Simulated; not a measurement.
## Single-point calculation, with input and output: CaCo2P2

- system: CaCo2P2 (10 atoms in the cell)
- method: DFT PBE, scalar-relativistic, plane waves, PAW, spin-polarised

The structure derives from a Materials Project entry. Figures and captions count atoms from 1; the log counts them from 0 in places.

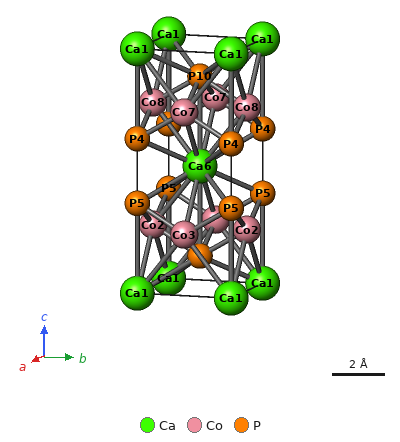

*The input geometry (ball-and-stick view of the cell of the calculation, seen slightly off an axis; atoms are numbered from 1 in the order of the input).*

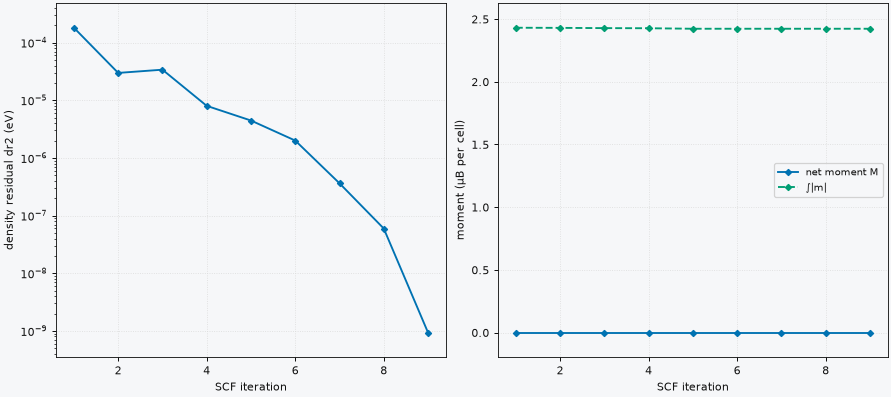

*Convergence of the self-consistent field: density residual dr2 and magnetic moment against the SCF iteration.*

The residual falls almost steadily, with no more than small rises. The net moment stays at 0.0 μB per cell.

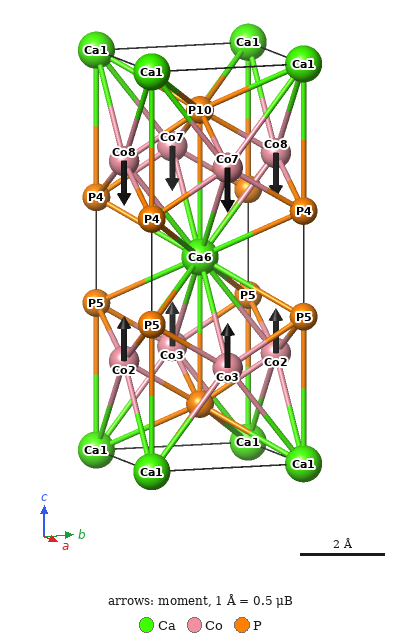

*Magnetic moments of the sites as black arrows (ball-and-stick view of the cell of the calculation, seen slightly off an axis; atoms are numbered from 1 in the order of the input); small moments hardly show. The run is collinear, so the axis drawn is arbitrary.*

Site moments: Co2, Co3 (0.54 μB); Co7, Co8 (−0.54 μB). They are counted near the atoms and needn't add up to the moment of the cell.

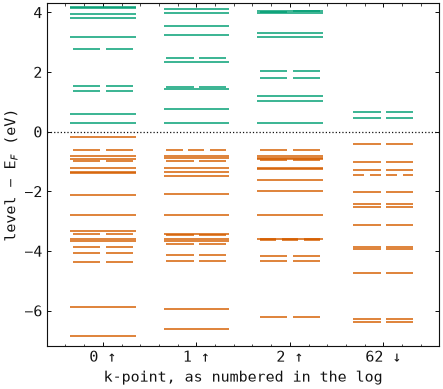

*Kohn–Sham levels near the Fermi level (dotted) at the few k-points that the log prints; levels within 0.02 eV of each other stand side by side.*

The system is metallic on the full mesh.

The input that produced these results follows, with the program's output.

### Input
```yaml
crystal:
  lattice:
    - [3.8478791351, 0.0, 0.0]
    - [0.0, 3.8478791351, 0.0]
    - [0.0, 0.0, 9.6207264807]
  atoms:
    - { symbol: Ca, position: [0.0, 0.0, 3.3878e-06] }
    - { symbol: Co, position: [0.5, 0.0, 0.25], spin: 0.6 }
    - { symbol: Co, position: [0.0, 0.5, 0.25], spin: 0.6 }
    - { symbol: P, position: [0.0, 0.0, 0.6322147458] }
    - { symbol: P, position: [0.0, 0.0, 0.3677849453] }
    - { symbol: Ca, position: [0.5, 0.5, 0.4999966122] }
    - { symbol: Co, position: [1.0, 0.5, 0.75], spin: -0.6 }
    - { symbol: Co, position: [0.5, 1.0, 0.75], spin: -0.6 }
    - { symbol: P, position: [0.5, 0.5, 1.1322150547] }
    - { symbol: P, position: [0.5, 0.5, 0.8677852542] }
basis:
  ecutwfc: 420
  ecutrho_ratio: 4
kpoints:
  mp_grid: { grid: [10, 10, 4] }
hamiltonian:
  xc: pbe
scf:
  occupations: { method: fermi_dirac, width: 0.05 }
  lower_state_search: "off"
output:
  forces: true
  stress: true
  eigenvalues: true
  populations: true
  eigenstates:
    nscf_kmesh: { grid: [14, 14, 6] }
    top_band: c60
    magnetocrystalline_anisotropy: {}
magnetization:
  spin_polarized: true
checkpoint:
  read: start.run
  write: ck
  compress: false
  write_wavefunctions: false
  write_every: 100000
```

Run as:
```bash
dft run input.yaml --threads 8 --pin off --max-ram 22528MiB --backend cpu --events-out ev --progress --plain --runs-dir out
```

### Log
```
Engine: dft, aarch64-unknown-linux-gnu
Pseudopotentials: kind: paw
Pseudopotential: Ca, paw, valence charge 10, recommended cutoff 420 eV (normal), Ca.paw
Pseudopotential: Co, paw, valence charge 17, recommended cutoff 420 eV (normal), Co.paw
Pseudopotential: P, paw, valence charge 5, recommended cutoff 420 eV (normal), P.paw
Functional definition: PBE
  parameter kappa = 0.804
  parameter beta = 0.06672455060314922
  exchange = pbe_x(kappa = kappa, mu = beta*pi^2/3)
  correlation = pbe_c(beta = beta)
Crystal: 10 atoms, lattice volume = 142.446 Å³
Basis set: ecut = 420 eV, 2801 PW (Γ), exchange–correlation on 54×54×144 points (8 copies of the dense FFT grid, shifted against one another)
Bands: 67, of which v1, the nominal top of the filled ones, is band 54 counted from 1 (53 counted from 0)
Symmetry: 16 space group operations
Space group: P4/nmm (ITA 129), of the structure as read, at distance tolerance 5.2e-5 Å
k-points: 63 of 400
Non-local potential: Ca, projectors of the file, l = 0: 3, l = 1: 2, l = 2: 2
Non-local potential: Co, projectors of the file, l = 0: 3, l = 1: 2, l = 2: 3, l = 3: 1
Non-local potential: P, projectors of the file, l = 0: 2, l = 1: 2, l = 2: 2
PAW form: soft (Blöchl's): semilocal exchange-correlation on the pseudo side does not see the compensation charge
PAW one-centre angular grid: Ca, 110 points (default); XC on 64 Gauss nodes
PAW one-centre angular grid: Co, 590 points (default); XC on 64 Gauss nodes
PAW one-centre angular grid: P, 110 points (default); XC on 64 Gauss nodes
Initial density: read from a saved state, or passed on in memory by an earlier SCF of this step, an earlier step, the calling program or the single point that the run made first
Stability of the state it starts from, as read at its close in the collinear treatment: not read negative (Ritz values of 1 − χ₀K, real part plus size of imaginary part, from 0.88 to 1.2, by its mixing steps under the symmetry group of the SCF that read it); its run was given moments
Starting moments: Σ|m| = 2.4 μB on 4 of 10 sites; this step starts from the density that it was given
Initial wavefunctions: pseudopotential atomic-orbital guess
Functional: x = pbe(κ = 0.804, μ = 0.2195149727645171), c = pbe(β = 0.06672455060314922)
the translation (0.5, 0.5, 0.5) carries every atom to within crystal.symmetry.tolerance of an atom of its element with the starting moment reversed, but both spin channels are solved: the run starts from a saved state that isn't shown to keep it, or this solve from the single point that its walk made first
iter 1 solved again at ethr=1.65e-6 eV; its pass at ethr=3.10e-3 eV (dr2=1.78e-3 eV) is discarded
SCF iter   1: F=—  HF=-27169.730079 eV  |F-HF|=—  |Δ(HF+E_count)|=         —  Δρ=2.63e-4 (↑2.63e-4 ↓2.63e-4)  dr2=1.81e-4  dr2_m=5.77e-5  M=0.000 μB ∫|m|=2.431 μB  β_m=0.30  ethr=1.65e-6  ⟨swp⟩=3.1  Hψ=59034  notcnv=0
preconditioner: auto → Kerker (q_TF=auto, 2.605 Å⁻¹)  [metal: Δε(μ)=0.016 eV  Ē_g=9.692 eV  σ=0.050 eV  W_gap=0.08  n_scr=46 (ndim 8)  ℏωp=26.4 eV  f_vac=0.000  D(μ)=4.60/eV (n_scr^D=38)]
spin=Collinear: Kerker preconditioning applied to the charge; magnetization (m = ρ↑ − ρ↓) channel mixes plain (no charge-response kernel on spin).
SCF iter   2: F=—  HF=-27169.730071 eV  |F-HF|=—  |Δ(HF+E_count)|=   8.05e-6  Δρ=1.87e-4 (↑1.87e-4 ↓1.87e-4)  dr2=2.98e-5  dr2_m=3.80e-5  M=0.000 μB ∫|m|=2.430 μB  β_m=0.37  ethr=1.67e-7  ⟨swp⟩=2.0  Hψ=10010  notcnv=0
SCF iter   3: F=—  HF=-27169.730077 eV  |F-HF|=—  |Δ(HF+E_count)|=   5.34e-6  Δρ=1.47e-4 (↑1.47e-4 ↓1.47e-4)  dr2=3.39e-5  dr2_m=2.48e-5  M=0.000 μB ∫|m|=2.428 μB  β_m=0.24  ethr=2.76e-8  ⟨swp⟩=2.0  Hψ=11256  notcnv=0
SCF iter   4: F=—  HF=-27169.730077 eV  |F-HF|=—  |Δ(HF+E_count)|=   4.74e-8  Δρ=9.90e-5 (↑9.90e-5 ↓9.64e-5)  dr2=8.00e-6  dr2_m=1.08e-5  M=0.000 μB ∫|m|=2.427 μB  β_m=0.60  ethr=2.76e-8  ⟨swp⟩=2.0  Hψ=9838  notcnv=0
SCF iter   5: F=—  HF=-27169.730077 eV  |F-HF|=—  |Δ(HF+E_count)|=   5.83e-7  Δρ=2.74e-5 (↑2.53e-5 ↓2.74e-5)  dr2=4.45e-6  dr2_m=4.40e-8  M=0.000 μB ∫|m|=2.423 μB  β_m=0.49  ethr=7.41e-9  ⟨swp⟩=2.0  Hψ=11999  notcnv=0
SCF iter   6: F=—  HF=-27169.730077 eV  |F-HF|=—  |Δ(HF+E_count)|=   6.18e-8  Δρ=1.99e-5 (↑1.99e-5 ↓1.61e-5)  dr2=2.00e-6  dr2_m=4.00e-8  M=-0.000 μB ∫|m|=2.423 μB  β_m=0.43  ethr=4.12e-9  ⟨swp⟩=1.1  Hψ=8461  notcnv=0
SCF iter   7: F=—  HF=-27169.730077 eV  |F-HF|=—  |Δ(HF+E_count)|=   4.98e-8  Δρ=9.56e-6 (↑9.56e-6 ↓6.83e-6)  dr2=3.63e-7  dr2_m=1.14e-8  M=-0.000 μB ∫|m|=2.423 μB  β_m=0.72  ethr=1.85e-9  ⟨swp⟩=1.0  Hψ=8442  notcnv=0
iter 8 met the thresholds in force, and the SCF goes on: an eigenvalue changes by 1.26 meV, over its tolerance of 0.50 meV (output.eigenvalues, Limitations)
SCF iter   8: F=-27169.730077 eV  HF=-27169.730077 eV  |F-HF|=5.33e-8  |Δ(HF+E_count)|=   6.83e-9  Δρ=3.92e-6 (↑3.92e-6 ↓3.05e-6)  dr2=5.96e-8  dr2_m=1.17e-9  M=0.000 μB ∫|m|=2.423 μB  β_m=0.69  ethr=9.26e-11  ⟨swp⟩=3.7  Hψ=28556  notcnv=0
SCF iter   9: F=-27169.730077 eV  HF=-27169.730077 eV  |F-HF|=1.06e-10  |Δ(HF+E_count)|=   3.01e-9  Δρ=4.43e-7 (↑4.43e-7 ↓3.91e-7)  dr2=9.34e-10  dr2_m=4.27e-11  M=0.000 μB ∫|m|=2.423 μB  ethr=5.52e-11  ⟨swp⟩=2.0  Hψ=24892  notcnv=0
SCF 1 converged in 9 iterations: F = -27169.730077 eV  dr2 = 9.34e-10
  greatest PAW one-centre occupation: 1.001 electrons in one spin orbital (limit 2), on the Co atom at site 2 (counted from 0), in its partial waves of l = 1
NSCF: frozen V_eff on 144 k-points
Magnetocrystalline anisotropy: 0 of 144 k-points coupled
Magnetocrystalline anisotropy: 55 of 144 k-points coupled
Magnetocrystalline anisotropy: 110 of 144 k-points coupled
Magnetocrystalline anisotropy: 144 of 144 k-points coupled
SCF converged after 9 iterations
an eigenvalue changed by more than its tolerance at an iteration that met the thresholds in force, so the SCF went on 1 time: the last check found none over its tolerance
Magnetization: 0.0000 μB (54.0000 up, 54.0000 down)
Absolute magnetization: 2.4242 μB (∫|ρ↑−ρ↓|, with the PAW one-centre terms)
Spin contamination: 0.9372 ħ² per cell (⟨S²⟩ above its minimum at these occupations)
Per-site moments (μB) at R_I (Å): [(3.3495674545197177e-8, 1.2389429371181957), (0.5419854307291095, 0.9210519058411791), (0.5419854307291093, 0.9210519058411791), (-0.008898392472145947, 0.9210525279805009), (0.008899516260986494, 0.9210519058411792), (3.3495674624144916e-8, 1.2389429371181957), (-0.5419704112141753, 0.9210525279805009), (-0.5419704112141754, 0.9210525279805009), (0.008899516260986484, 0.9210519058411791), (-0.008898392472145942, 0.9210525279805009)]
Free energy (F): -27169.730077 eV
Harris-Foulkes:  -27169.730077 eV  (|F-HF|=1.06e-10)
Internal energy: -27169.690739 eV  (E = F + TS)
E sigma→0 (E₀):  -27169.710408 eV
Entropy (-TS):   -0.039339 eV (-3.934 meV/atom)
Fermi energy:    13.486190 eV
--- Per-component energies (eV) ---
  E_band       = -1364.377422
  E_kinetic    = 2679.434182
  E_local      = -17535.511160  (includes V_loc(G=0)·N_el)
  E_nonlocal   = 2085.543743
  E_hartree    = 7477.813016
  E_xc         = -1167.007104
  E_vxc        = -1420.739933  (∫ρ·V_xc dr)
  E_paw        = -10062.662767  (= ΣΔE_a)
  E_vpaw       = -2128.729496  (= ΣTr[D̂ρ^β])
  E_aug_tail   = 0.000323  (compensation charges beyond the density's cutoff)
  E_ewald      = -10647.300971
  E_smearing   = -0.039339  (= −TS)
  E_closure    = -0.000000  (closes the sum)
  Σ components = -27169.730077   (vs F -27169.730077, Δ=0.00e0)
--- Forces (eV/Å), atoms counted from 1 ---
  atom   1  Ca     0.00000000     0.00000000    -0.00020359
  atom   2  Co     0.00000000     0.00000000     0.00000000
  atom   3  Co     0.00000000     0.00000000    -0.00000000
  atom   4  P      0.00000000     0.00000000    -0.01811861
  atom   5  P      0.00000000     0.00000000     0.01814054
  atom   6  Ca     0.00000000     0.00000000     0.00020359
  atom   7  Co     0.00000000     0.00000000     0.00000000
  atom   8  Co     0.00000000     0.00000000     0.00000000
  atom   9  P      0.00000000     0.00000000    -0.01814054
  atom  10  P      0.00000000     0.00000000     0.01811861
  max |Σ_I F_I| component: 3.47e-18 eV/Å
--- Stress (GPa, compression-positive) ---
       -0.014577       0.000000       0.000000
        0.000000      -0.014577       0.000000
        0.000000       0.000000      -0.008006
  P = ⅓ Tr σ = -0.0124 GPa (-0.124 kbar)
--- Band table (eV; the first three rows and the last of 126) ---
  k-point 0 ↑: bands = ["-81.8166", "-81.8051", "-81.1591", "-81.1473", "-45.2518", "-45.2518", "-45.1877", "-45.1877", "-44.9294", "-44.9157", "-44.5354", "-44.5354", "-44.4698", "-44.4698", "-44.4415", "-44.4273", "-26.8539", "-26.8534", "-7.9639", "-7.9395", "-7.9211", "-7.9211", "-7.9209", "-7.9209", "0.0495", "1.3138", "1.3290", "3.3760", "6.6305", "7.6197", "9.1246", "9.1246", "9.4189", "9.4189", "9.6281", "9.6281", "9.8200", "9.8767", "10.0561", "10.0561", "10.1586", "10.7054", "11.3541", "12.0984", "12.1266", "12.2730", "12.5146", "12.5146", "12.5846", "12.6602", "12.8832", "12.8832", "13.3048", "13.7841", "14.0705", "14.8359", "14.8359", "15.0079", "15.0102", "16.2561", "16.2561", "16.6607", "17.2815", "17.4344", "17.6198", "17.6689", "17.8350"]
  k-point 1 ↑: bands = ["-81.8166", "-81.8050", "-81.1591", "-81.1473", "-45.2518", "-45.2518", "-45.1877", "-45.1877", "-44.9294", "-44.9157", "-44.5354", "-44.5354", "-44.4698", "-44.4698", "-44.4415", "-44.4273", "-26.8538", "-26.8534", "-7.9604", "-7.9431", "-7.9211", "-7.9211", "-7.9210", "-7.9210", "0.1372", "0.7973", "1.9294", "3.1281", "6.8575", "7.5484", "9.1351", "9.1351", "9.3620", "9.3620", "9.7197", "9.7197", "9.8127", "9.8768", "10.0069", "10.0069", "10.0539", "10.7052", "11.4090", "12.0050", "12.1476", "12.2806", "12.5180", "12.5180", "12.5881", "12.6602", "12.8754", "12.8754", "12.8874", "13.7841", "14.2441", "14.9089", "14.9844", "14.9844", "15.8258", "15.9603", "15.9603", "16.7149", "17.0196", "17.4606", "17.5924", "17.9401", "18.0331"]
  k-point 2 ↑: bands = ["-81.8166", "-81.8050", "-81.1591", "-81.1473", "-45.2518", "-45.2518", "-45.1877", "-45.1877", "-44.9294", "-44.9157", "-44.5354", "-44.5354", "-44.4698", "-44.4698", "-44.4415", "-44.4273", "-26.8536", "-26.8536", "-7.9518", "-7.9518", "-7.9210", "-7.9210", "-7.9210", "-7.9210", "0.3894", "0.3967", "2.5587", "2.5779", "7.2772", "7.2811", "9.1485", "9.1485", "9.3178", "9.3178", "9.8454", "9.8509", "9.8509", "9.8769", "9.9025", "9.9025", "9.9028", "10.7050", "11.4881", "11.8702", "12.2463", "12.2835", "12.5218", "12.5218", "12.5541", "12.5905", "12.6602", "12.8674", "12.8674", "13.7841", "14.5291", "14.6909", "15.2965", "15.2965", "15.5283", "15.5283", "16.6703", "16.8053", "17.4545", "17.5114", "17.5158", "17.5360", "18.1707"]
  k-point 62 ↓: bands = ["-81.8108", "-81.8108", "-81.1532", "-81.1532", "-45.2595", "-45.2595", "-45.1815", "-45.1815", "-44.9224", "-44.9224", "-44.5436", "-44.5436", "-44.4633", "-44.4633", "-44.4342", "-44.4342", "-26.8389", "-26.8389", "-8.0290", "-8.0290", "-8.0290", "-8.0290", "-7.9087", "-7.9087", "1.6248", "1.6248", "3.2841", "3.2841", "7.0954", "7.0954", "7.2172", "7.2172", "8.7504", "8.7504", "9.5494", "9.5494", "9.6041", "9.6041", "10.3698", "10.3698", "10.9542", "10.9542", "11.0739", "11.0739", "11.4616", "11.4616", "12.0306", "12.0306", "12.0451", "12.0451", "12.2054", "12.2054", "12.4559", "12.4559", "13.0771", "13.0771", "13.9491", "13.9491", "14.1471", "14.1471", "18.5684", "18.5684", "18.6809", "18.6809", "18.8039", "18.8039", "18.8110"]
--- Löwdin populations: 10 sites ---
  site symbol       q [e]    m [muB]
     0     Ca      8.4573    -0.0000
     1     Co     16.7043     0.5293
     2     Co     16.7043     0.5293
     3      P      5.5172    -0.0511
     4      P      5.5173     0.0511
     5     Ca      8.4573    -0.0000
     6     Co     16.7043    -0.5292
     7     Co     16.7043    -0.5292
     8      P      5.5173     0.0511
     9      P      5.5172    -0.0511
  spilling = 0.020361 (of n_electrons = 108.000000)
```

### File populations.tsv
```
# site	symbol	l	j	q_up	q_dn
# orbitals = lowdin
# n_electrons = 108.000000
# spilling = 0.020361
0	Ca	0_3S	-	0.993526	0.993526
0	Ca	0_4S	-	0.240014	0.240014
0	Ca	1_3P	-	2.995122	2.995121
1	Co	0_3S	-	0.989985	0.990009
1	Co	0_4S	-	0.309247	0.303239
1	Co	1_3P	-	2.997542	2.997414
1	Co	2_3D	-	4.320027	3.796886
2	Co	0_3S	-	0.989985	0.990009
2	Co	0_4S	-	0.309247	0.303239
2	Co	1_3P	-	2.997542	2.997414
2	Co	2_3D	-	4.320027	3.796886
3	P	0_3S	-	0.793143	0.799368
3	P	1_3P	-	1.939913	1.984814
4	P	0_3S	-	0.799368	0.793142
4	P	1_3P	-	1.984823	1.939918
5	Ca	0_3S	-	0.993526	0.993526
5	Ca	0_4S	-	0.240014	0.240014
5	Ca	1_3P	-	2.995122	2.995121
6	Co	0_3S	-	0.990009	0.989985
6	Co	0_4S	-	0.303238	0.309245
6	Co	1_3P	-	2.997414	2.997542
6	Co	2_3D	-	3.796890	4.320017
7	Co	0_3S	-	0.990009	0.989985
7	Co	0_4S	-	0.303238	0.309245
7	Co	1_3P	-	2.997414	2.997542
7	Co	2_3D	-	3.796890	4.320017
8	P	0_3S	-	0.799368	0.793142
8	P	1_3P	-	1.984823	1.939918
9	P	0_3S	-	0.793143	0.799368
9	P	1_3P	-	1.939913	1.984814
```

### Key numbers

```tsv
quantity	value
outcome	converged
space group (tolerance 0.01 Å)	I4/mmm (139)
electrons treated	108
free energy	−27169.7301 eV
Fermi energy	13.486 eV
gap on the k-point mesh	none (metallic)
net moment of the cell	0.00 μB
integrated absolute moment	2.42 μB
pressure	−0.01 GPa
largest force (length of the vector)	0.018 eV/Å
hardware	8 threads of Arm Neoverse V1, 24 GiB of memory available, shared host
wall time	1.8 min (CPU time 14 min)
peak memory	2.8 GiB
```
